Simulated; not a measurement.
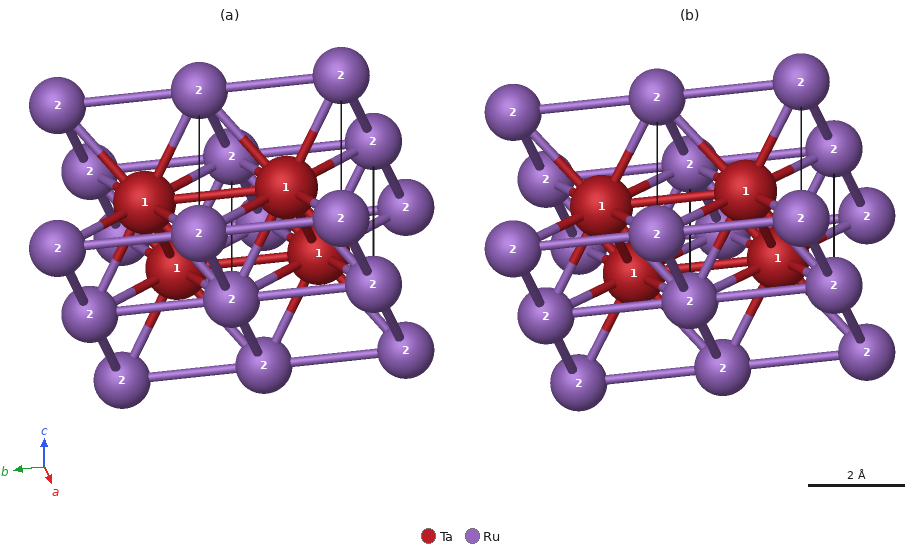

Left: a crystal of TaRu (set up in P4/mmm) in its unrelaxed database cell. Right: the same structure after one change, at the same scale. Style: ball-and-stick. Shown: the cell of the calculation, repeated 2 × 2 × 1 with one cell outlined, from a free direction.

Method: DFT PBEsol, scalar-relativistic, plane waves, PAW. (plane-wave cutoff 420 eV; k-point mesh 14 × 14 × 12; occupations gaussian; smearing width 0.1 eV; no spin polarisation)

Which change leads from the left to the right?

Answer. The cell is strained by −4.5 % along c and +1.5 % across it (volume −1.5 %), the atoms keeping their fractional coordinates. No relaxation follows.

And its effect?

Answer. Near-neighbour distances before and after: Ta–Ta 3.053 → 3.100 Å, Ru–Ru 3.053 → 3.100 Å, Ru–Ta 2.744 → 2.725 Å. The space group stays P4/mmm (No. 123). Energy change: +19.1 meV per atom. Pressure: −5.2 GPa before, −1.4 GPa after. The principal stresses (compression positive) are 3.2 GPa along c and −3.7 GPa across it. All forces vanish by symmetry. It is metallic before and after.

Of two timed runs behind this (PBEsol single point; inputs of 2 atoms), the shorter took 7.1 s of wall time and the longer 14 s, on one thread of Arm Neoverse V2 (where recorded). Some hosts were shared with other jobs. The program was a development build.
